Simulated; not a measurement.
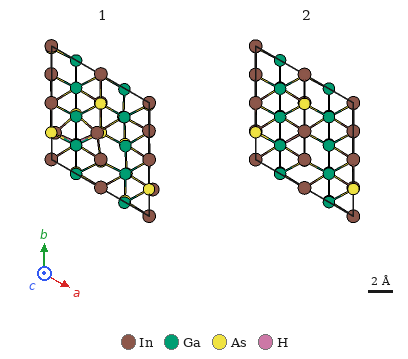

Two geometries of a defect cell of composition In8Ga8As16H, drawn at one scale. One is the start of a relaxation, the other its converged end. Style: ball-and-stick. Shown: the cell of the calculation (origin shifted), along the c axis.

Computed with DFT PBE, scalar-relativistic, plane waves, PAW. Settings: plane-wave cutoff 420 eV; k-point mesh 3 × 3 × 3; occupations gaussian; smearing width 0.1 eV; no spin polarisation; atoms relaxed in a fixed cell; force threshold 0.025 eV/Å; at most 45 steps.

> Which one is relaxed?

Structure 1 is the relaxed one. Case: H interstitial, charge +0, atoms relaxed at the host's cell. The largest moves, 0.34 Å, are those of In atoms. Largest moves by element: In 0.34 Å, H 0.32 Å, As 0.18 Å, Ga 0.08 Å. The cell stays as it was. Some distances before and after: H–In 2.584 → 2.072 Å, As–In 2.653 → 2.816 Å, As–Ga 2.519 → 2.481 Å, As–Ga 2.519 → 2.504 Å. Among the angles between lasting bonds that change: In–As–In 105.0° → 85.4°, As–In–As 105.0° → 95.9°, In–As–Ga 109.6° → 100.8°. Over 6 geometry steps the energy falls by 0.269 eV per cell of the calculation. Largest force component: 0.41 eV/Å at the start, 0.0049 eV/Å at the end. The run took 16 min on 4 threads of Arm Neoverse V1 (shared host), peak memory 4.8 GiB.
